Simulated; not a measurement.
## Field-gradient calculation, with input and output: MgRh₂O₄

The run: field-gradient calculation of MgRh₂O₄ (14 atoms in the cell). Method and program: DFT, PBE, plane waves, PAW, no spin polarisation.

The structure derives from a Materials Project entry.

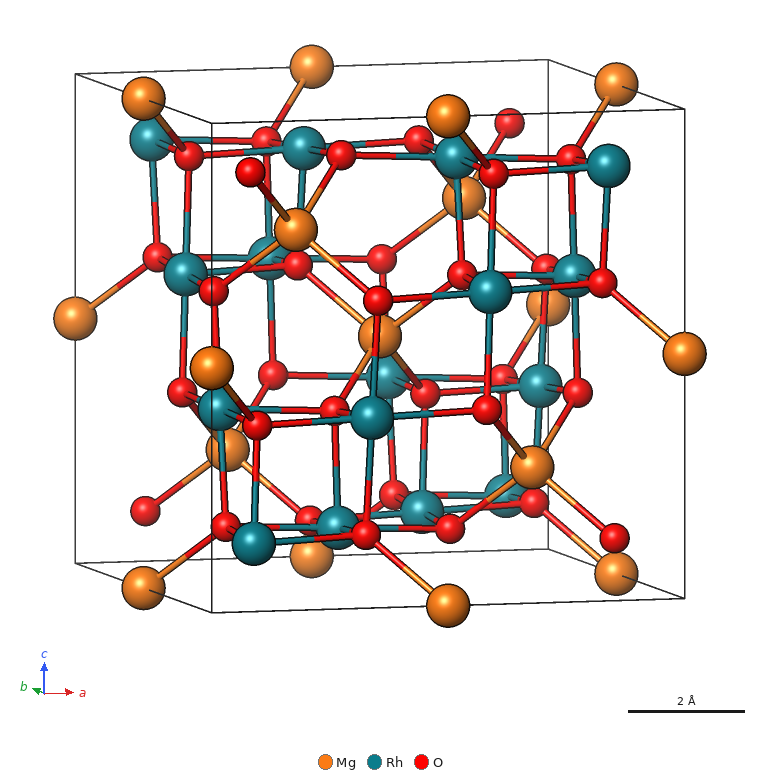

The structure as given in the input (ball-and-stick view of the cell 4 times as large as that of the calculation, set on its symmetry axes, seen slightly off an axis). Near neighbours in the crystal (not all of them lie inside the picture): Mg has 4 O at 2.00 Å; Rh has 6 O at 2.06 Å; O has 1 Mg at 2.00 Å and 3 Rh at 2.06 Å.

Results in brief:

| quantity | value |
| --- | --- |
| outcome | converged |
| space group (tolerance 0.01 Å) | Fd-3m (227) |
| electrons treated | 136 |
| free energy | −33905.0621 eV |
| Fermi energy | 12.733 eV |
| pressure | −4.58 GPa |
| field gradient V_zz (10²¹ V/m²) | Mg 0.0000, Mg 0.0000, Rh −1.93, Rh −1.93, Rh −1.93, Rh −1.93, O −1.25, O −1.25 (the first 8 of 14 sites) |
| largest force (length of the vector) | 0.035 eV/Å |
| hardware | 1 thread of Intel Xeon (Sapphire Rapids), 12 GiB of memory available, shared host |
| wall time | 3 s |
| peak memory | 0.47 GiB |

Settings chosen away from the usual ones: basis.ecutwfc = "14.7 Ry". These settings are looser than, or depart from, a standard set-up, so the numbers are not reference values for this system. The program warns: the cutoff is below the recommended one; the field gradients leave out spin–orbit coupling.

The input:
```yaml
crystal:
  lattice:
    - [0.0, 4.2778986917, 4.2778986917]
    - [4.2778986917, 0.0, 4.2778986917]
    - [4.2778986917, 4.2778986917, 0.0]
  atoms:
    - { symbol: Mg, position: [0.75, 0.75, 0.75] }
    - { symbol: Mg, position: [0.5, 0.5, 0.5] }
    - { symbol: Rh, position: [0.125, 0.125, 0.625] }
    - { symbol: Rh, position: [0.125, 0.625, 0.125] }
    - { symbol: Rh, position: [0.625, 0.125, 0.125] }
    - { symbol: Rh, position: [0.125, 0.125, 0.125] }
    - { symbol: O, position: [0.8850418267, 0.34487452, 0.8850418267] }
    - { symbol: O, position: [0.3649581733, 0.3649581733, 0.90512548] }
    - { symbol: O, position: [0.3649581733, 0.3649581733, 0.3649581733] }
    - { symbol: O, position: [0.90512548, 0.3649581733, 0.3649581733] }
    - { symbol: O, position: [0.8850418267, 0.8850418267, 0.8850418267] }
    - { symbol: O, position: [0.34487452, 0.8850418267, 0.8850418267] }
    - { symbol: O, position: [0.3649581733, 0.90512548, 0.3649581733] }
    - { symbol: O, position: [0.8850418267, 0.8850418267, 0.34487452] }
kpoints:
  mp_grid: { grid: [4, 4, 4] }
scf:
  occupations: { method: fermi_dirac, width: 0.02 }
hamiltonian:
  xc: pbe
  pseudopotentials: { kind: paw }
output:
  forces: true
  stress: true
  populations: true
  efg:
    quadrupole_moments_barn: { Mg: 0.1994, O: -0.02558 }
    contact_densities: true
basis:
  ecutwfc: "14.7 Ry"
```

Command:
```bash
dft run input.yaml --threads 1 --pin off --max-ram 2560MiB --backend cpu --events-out ev --progress --plain --runs-dir out
```

What the program printed:
```
Warning: basis.ecutwfc = 200.00368890801178 eV is below the records' recommended 420 eV, and the density's cutoff is lower with it unless basis.ecutrho_ratio is high enough to keep the records' density cutoff: compare with a run at a higher cutoff
Rh: output.efg is read without spin–orbit coupling, which moves field gradients at and beside such atoms by some per cent and up to a factor of two; PAW files take it under magnetization.noncollinear and magnetization.spin_orbit
Engine: dft, x86_64-unknown-linux-gnu
Pseudopotentials: kind: paw
Pseudopotential: Mg, paw, valence charge 10, recommended cutoff 420 eV (normal), Mg.paw
Pseudopotential: Rh, paw, valence charge 17, recommended cutoff 420 eV (normal), Rh.paw
Pseudopotential: O, paw, valence charge 6, recommended cutoff 420 eV (normal), O.paw
Functional definition: PBE
  parameter kappa = 0.804
  parameter beta = 0.06672455060314922
  exchange = pbe_x(kappa = kappa, mu = beta*pi^2/3)
  correlation = pbe_c(beta = beta)
Crystal: 14 atoms, lattice volume = 156.575 Å³
Basis set: ecut = 200.00368890801178 eV, 965 PW (Γ), exchange–correlation on 60×60×60 points (8 copies of the dense FFT grid, shifted against one another)
Bands: 82, of which v1, the nominal top of the filled ones, is band 68 counted from 1 (67 counted from 0)
Symmetry: 48 space group operations
Space group: Fd-3m (ITA 227), of the structure as read, at distance tolerance 5.4e-5 Å
k-points: 8 of 64
Non-local potential: Mg, projectors of the file, l = 0: 3, l = 1: 2, l = 2: 1
Non-local potential: Rh, projectors of the file, l = 0: 3, l = 1: 2, l = 2: 2, l = 3: 1
Non-local potential: O, projectors of the file, l = 0: 2, l = 1: 2, l = 2: 1
PAW form: soft (Blöchl's): semilocal exchange-correlation on the pseudo side does not see the compensation charge
PAW one-centre angular grid: Mg, 110 points (default); XC on 64 Gauss nodes
PAW one-centre angular grid: Rh, 590 points (default); XC on 64 Gauss nodes
PAW one-centre angular grid: O, 110 points (default); XC on 64 Gauss nodes
Initial density: superposition of atomic densities (neutral atoms: chi_scale 0, normalization atom), corrected by the library's trained network
Initial wavefunctions: pseudopotential atomic-orbital guess
Functional: x = pbe(κ = 0.804, μ = 0.2195149727645171), c = pbe(β = 0.06672455060314922)
SCF iter   1: F=—  HF=-33911.900082 eV  |F-HF|=—  |Δ(HF+E_count)|=         —  Δρ=1.65e-1  dr2=1.71e1  ethr=1.77e-3  ⟨swp⟩=6.0  Hψ=2067  notcnv=0  defer=12
preconditioner: auto → Resta (q_TF=auto, 2.665 Å⁻¹)  ε∞=7.4  [insulator: Δε(μ)=0.321 eV  Ē_g=11.018 eV  σ=0.020 eV  W_gap=1.00  n_scr=58 (ndim 8)  ℏωp=27.8 eV  f_vac=0.085  D(μ)=0.00/eV (n_scr^D=0)  ε∞_Penn≈7.4]
SCF iter   2: F=—  HF=-33905.665731 eV  |F-HF|=—  |Δ(HF+E_count)|=    6.23e0  Δρ=6.49e-2  dr2=2.12e0  ethr=1.77e-3  ⟨swp⟩=2.2  Hψ=1331  notcnv=0  defer=42
SCF iter   3: F=—  HF=-33905.076786 eV  |F-HF|=—  |Δ(HF+E_count)|=   5.89e-1  Δρ=1.72e-2  dr2=2.62e-1  ethr=1.56e-3  ⟨swp⟩=2.0  Hψ=1228  notcnv=0  defer=42
SCF iter   4: F=—  HF=-33905.069884 eV  |F-HF|=—  |Δ(HF+E_count)|=   6.90e-3  Δρ=7.89e-3  dr2=4.34e-2  ethr=1.93e-4  ⟨swp⟩=2.8  Hψ=1251  notcnv=0  defer=42
SCF iter   5: F=—  HF=-33905.072453 eV  |F-HF|=—  |Δ(HF+E_count)|=   2.57e-3  Δρ=1.55e-3  dr2=1.83e-3  ethr=3.19e-5  ⟨swp⟩=2.0  Hψ=965  notcnv=0  defer=42
SCF iter   6: F=—  HF=-33905.072369 eV  |F-HF|=—  |Δ(HF+E_count)|=   8.41e-5  Δρ=1.74e-4  dr2=3.31e-5  ethr=1.34e-6  ⟨swp⟩=2.0  Hψ=966  notcnv=0  defer=42
SCF iter   7: F=—  HF=-33905.062135 eV  |F-HF|=—  |Δ(HF+E_count)|=   1.02e-2  Δρ=6.84e-5  dr2=9.24e-6  ethr=2.44e-8  ⟨swp⟩=2.0  Hψ=1158  notcnv=0  defer=42
SCF iter   8: F=—  HF=-33905.062134 eV  |F-HF|=—  |Δ(HF+E_count)|=   6.31e-7  Δρ=1.62e-5  dr2=8.86e-7  ethr=6.79e-9  ⟨swp⟩=2.2  Hψ=923  notcnv=0  defer=42
SCF iter   9: F=-33905.062134 eV  HF=-33905.062134 eV  |F-HF|=1.30e-8  |Δ(HF+E_count)|=   2.17e-8  Δρ=6.12e-6  dr2=5.39e-8  ethr=7.35e-11  ⟨swp⟩=9.5  Hψ=2484  notcnv=0
SCF 1 converged in 9 iterations: F = -33905.062134 eV  dr2 = 5.39e-8
  greatest PAW one-centre occupation: 1.090 electrons in one spin orbital (limit 2), on the Rh atom at site 5 (counted from 0), in its partial waves of l = 2
```

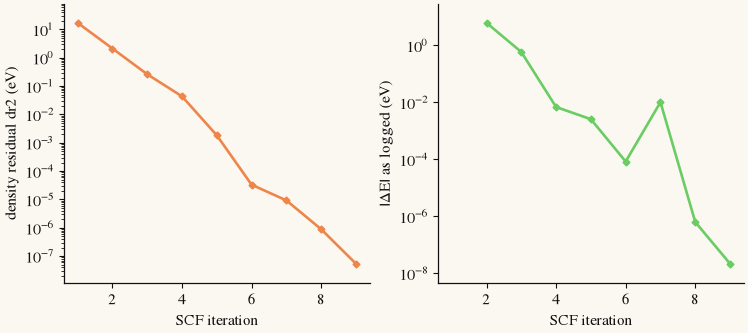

Convergence of the self-consistent field: density residual dr2 and size of the energy change against the SCF iteration. The residual falls at every step.

```
SCF converged after 9 iterations
Free energy (F): -33905.062134 eV
Harris-Foulkes:  -33905.062134 eV  (|F-HF|=1.30e-8)
Internal energy: -33905.062132 eV  (E = F + TS)
E sigma→0 (E₀):  -33905.062133 eV
Entropy (-TS):   -0.000002 eV (-0.000 meV/atom)
Fermi energy:    12.732645 eV
--- Per-component energies (eV) ---
  E_band       = -1552.386454
  E_kinetic    = 4068.481263
  E_local      = -14592.891044  (includes V_loc(G=0)·N_el)
  E_nonlocal   = 1727.948803
  E_hartree    = 5291.257303
  E_xc         = -1592.878842
  E_vxc        = -2016.288410  (∫ρ·V_xc dr)
  E_paw        = -16098.048583  (= ΣΔE_a)
  E_vpaw       = -1322.355512  (= ΣTr[D̂ρ^β])
  E_aug_tail   = 0.196223  (compensation charges beyond the density's cutoff)
  E_ewald      = -12709.127255
  E_smearing   = -0.000002  (= −TS)
  E_closure    = -0.000000  (closes the sum)
  Σ components = -33905.062134   (vs F -33905.062134, Δ=0.00e0)
--- Forces (eV/Å), atoms counted from 1 ---
  atom   1  Mg     0.00000000     0.00000000     0.00000000
  atom   2  Mg     0.00000000    -0.00000000     0.00000000
  atom   3  Rh     0.00000000    -0.00000000     0.00000000
  atom   4  Rh     0.00000000     0.00000000    -0.00000000
  atom   5  Rh     0.00000000    -0.00000000    -0.00000000
  atom   6  Rh     0.00000000    -0.00000000     0.00000000
  atom   7  O      0.02002633    -0.02002633     0.02002633
  atom   8  O     -0.02002633    -0.02002633     0.02002633
  atom   9  O      0.02002633     0.02002633     0.02002633
  atom  10  O      0.02002633    -0.02002633    -0.02002633
  atom  11  O     -0.02002633    -0.02002633    -0.02002633
  atom  12  O     -0.02002633     0.02002633     0.02002633
  atom  13  O     -0.02002633     0.02002633    -0.02002633
  atom  14  O      0.02002633     0.02002633    -0.02002633
  max |Σ_I F_I| component: 3.47e-17 eV/Å
--- Stress (GPa, compression-positive) ---
       -4.580495      -0.000000      -0.000000
        0.000000      -4.580495      -0.000000
       -0.000000       0.000000      -4.580495
  P = ⅓ Tr σ = -4.5805 GPa (-45.805 kbar)
--- PAW observables at the nuclei: V_zz in 10²¹ V/m², potentials from the cell's mean, atoms counted from 1 ---
  atom   1  Mg V_zz =    +0.000000   η = 0.0000   by run symmetry: forbidden   C_q = +0.0000 MHz
            electrostatic potential = -1104.283640 V   contact ρ = 7798.305686 e/Å³
  atom   2  Mg V_zz =    +0.000000   η = 0.0000   by run symmetry: forbidden   C_q = +0.0000 MHz
            electrostatic potential = -1104.283640 V   contact ρ = 7798.305686 e/Å³
  atom   3  Rh V_zz =    -1.933618   η = 0.0000   by run symmetry: allowed
            electrostatic potential = -7008.261000 V   contact ρ = 789866.089664 e/Å³
  atom   4  Rh V_zz =    -1.933618   η = 0.0000   by run symmetry: allowed
            electrostatic potential = -7008.261000 V   contact ρ = 789866.089664 e/Å³
  atom   5  Rh V_zz =    -1.933618   η = 0.0000   by run symmetry: allowed
            electrostatic potential = -7008.261000 V   contact ρ = 789866.089664 e/Å³
  atom   6  Rh V_zz =    -1.933618   η = 0.0000   by run symmetry: allowed
            electrostatic potential = -7008.261000 V   contact ρ = 789866.089664 e/Å³
  atom   7  O  V_zz =    -1.252581   η = 0.0000   by run symmetry: allowed   C_q = +0.7747 MHz
            electrostatic potential = -618.518481 V   contact ρ = 2160.165295 e/Å³
  atom   8  O  V_zz =    -1.252581   η = 0.0000   by run symmetry: allowed   C_q = +0.7747 MHz
            electrostatic potential = -618.518481 V   contact ρ = 2160.165295 e/Å³
  atom   9  O  V_zz =    -1.252581   η = 0.0000   by run symmetry: allowed   C_q = +0.7747 MHz
            electrostatic potential = -618.518481 V   contact ρ = 2160.165295 e/Å³
  atom  10  O  V_zz =    -1.252581   η = 0.0000   by run symmetry: allowed   C_q = +0.7747 MHz
            electrostatic potential = -618.518481 V   contact ρ = 2160.165295 e/Å³
  atom  11  O  V_zz =    -1.252581   η = 0.0000   by run symmetry: allowed   C_q = +0.7747 MHz
            electrostatic potential = -618.518481 V   contact ρ = 2160.165295 e/Å³
  atom  12  O  V_zz =    -1.252581   η = 0.0000   by run symmetry: allowed   C_q = +0.7747 MHz
            electrostatic potential = -618.518481 V   contact ρ = 2160.165295 e/Å³
  atom  13  O  V_zz =    -1.252581   η = 0.0000   by run symmetry: allowed   C_q = +0.7747 MHz
            electrostatic potential = -618.518481 V   contact ρ = 2160.165295 e/Å³
  atom  14  O  V_zz =    -1.252581   η = 0.0000   by run symmetry: allowed   C_q = +0.7747 MHz
            electrostatic potential = -618.518481 V   contact ρ = 2160.165295 e/Å³
--- Band table (eV; the first three rows and the last of 8) ---
  k-point 0: bands = ["-68.7251", "-68.6624", "-68.6624", "-68.6624", "-63.6750", "-63.6721", "-35.7974", "-35.7974", "-35.7974", "-35.7754", "-35.7329", "-35.7329", "-35.7329", "-35.6653", "-35.6653", "-35.6653", "-35.6082", "-35.6082", "-30.2304", "-30.2304", "-30.2304", "-30.2068", "-30.2068", "-30.2068", "-8.7695", "-7.9317", "-7.9317", "-7.9317", "-7.6220", "-7.5700", "-7.5700", "-7.5700", "3.9703", "5.1125", "5.1125", "5.1125", "5.5742", "5.5742", "6.4387", "6.4638", "6.4638", "6.4638", "6.9844", "6.9844", "6.9844", "7.1093", "7.1093", "8.2328", "8.2328", "8.2328", "8.8804", "8.8804", "8.8804", "9.0889", "9.0889", "9.0889", "9.5856", "9.5856", "10.8498", "10.8498", "10.8498", "11.0133", "12.1442", "12.1442", "12.1442", "12.5366", "12.5366", "12.5366", "14.4533", "14.8929", "14.8929", "14.8929", "15.0826", "15.0826", "15.5249", "15.5249", "15.5249", "18.7472", "18.7472", "18.7472", "19.5640", "19.6010"]
  k-point 1: bands = ["-68.7115", "-68.6947", "-68.6947", "-68.6831", "-63.6824", "-63.6768", "-35.8863", "-35.8500", "-35.8500", "-35.8325", "-35.7943", "-35.7943", "-35.7531", "-35.7128", "-35.7128", "-35.6992", "-35.6826", "-35.6826", "-30.2989", "-30.2638", "-30.2555", "-30.2555", "-30.2350", "-30.2350", "-8.6298", "-7.9766", "-7.9137", "-7.9137", "-7.7649", "-7.6251", "-7.6251", "-7.5891", "4.3300", "5.3680", "5.3680", "5.4089", "5.5569", "5.5569", "6.1351", "6.2126", "6.2191", "6.2191", "6.3240", "6.3240", "6.6606", "7.3932", "7.3932", "7.7290", "7.8696", "7.8696", "8.4222", "8.4222", "8.4733", "8.9016", "9.1740", "9.1740", "10.0902", "10.0902", "10.9732", "10.9732", "10.9931", "11.1373", "11.7703", "11.7703", "11.9868", "12.1838", "12.2968", "12.2968", "14.3871", "14.5494", "14.5494", "14.7647", "14.7647", "15.3203", "15.3203", "15.3411", "15.3857", "18.3087", "18.8920", "18.8920", "20.0559", "20.4991"]
  k-point 2: bands = ["-68.7342", "-68.7141", "-68.7044", "-68.7044", "-63.6907", "-63.6780", "-35.9130", "-35.9041", "-35.9041", "-35.8927", "-35.8326", "-35.8301", "-35.7695", "-35.7695", "-35.7495", "-35.7495", "-35.7327", "-35.7327", "-30.3345", "-30.3183", "-30.3183", "-30.2502", "-30.2502", "-30.2485", "-8.4353", "-8.0710", "-7.9521", "-7.8651", "-7.8651", "-7.6771", "-7.6771", "-7.5841", "4.8016", "5.5906", "5.5906", "5.6013", "5.6614", "5.6614", "5.6941", "5.9035", "5.9035", "6.2107", "6.3086", "6.3086", "6.7277", "6.9349", "6.9349", "6.9636", "7.6578", "8.0988", "8.0988", "8.2873", "8.2873", "8.9190", "8.9190", "8.9857", "10.4006", "10.4006", "11.0846", "11.2383", "11.2383", "11.3582", "11.3680", "11.3680", "11.7542", "11.8827", "12.3417", "12.3417", "14.3225", "14.3225", "14.3275", "14.4111", "14.4111", "14.6606", "14.9888", "14.9888", "16.7843", "17.0701", "19.0230", "19.0230", "20.3629", "22.0825"]
  k-point 7: bands = ["-68.7617", "-68.7617", "-68.7164", "-68.7164", "-63.6920", "-63.6920", "-35.9757", "-35.9757", "-35.9626", "-35.9626", "-35.9022", "-35.9022", "-35.8206", "-35.8206", "-35.8173", "-35.8173", "-35.8002", "-35.8002", "-30.3355", "-30.3355", "-30.3258", "-30.3258", "-30.3228", "-30.3228", "-8.2083", "-8.2083", "-7.9294", "-7.9294", "-7.7887", "-7.7887", "-7.7026", "-7.7026", "5.0851", "5.0851", "5.2791", "5.2791", "5.8540", "5.8540", "5.8703", "5.8703", "5.9336", "5.9336", "6.5010", "6.5010", "6.6702", "6.6702", "7.0558", "7.0558", "7.7202", "7.7202", "7.7804", "7.7804", "8.1583", "8.1583", "8.3523", "8.3523", "10.7078", "10.7078", "10.9304", "10.9304", "11.3532", "11.3532", "11.3891", "11.3891", "11.7122", "11.7122", "11.8563", "11.8563", "13.3434", "13.3434", "13.9606", "13.9606", "14.6549", "14.6549", "14.7118", "14.7118", "18.3575", "18.3575", "18.9520", "18.9520", "20.8700", "20.8700"]
--- Löwdin populations: 14 sites ---
  site symbol       q [e]
     0     Mg      8.3748
     1     Mg      8.3748
     2     Rh     16.0398
     3     Rh     16.0398
     4     Rh     16.0398
     5     Rh     16.0398
     6      O      6.8281
     7      O      6.8281
     8      O      6.8281
     9      O      6.8281
    10      O      6.8281
    11      O      6.8281
    12      O      6.8281
    13      O      6.8281
  spilling = 0.003433 (of n_electrons = 136.000000)
```
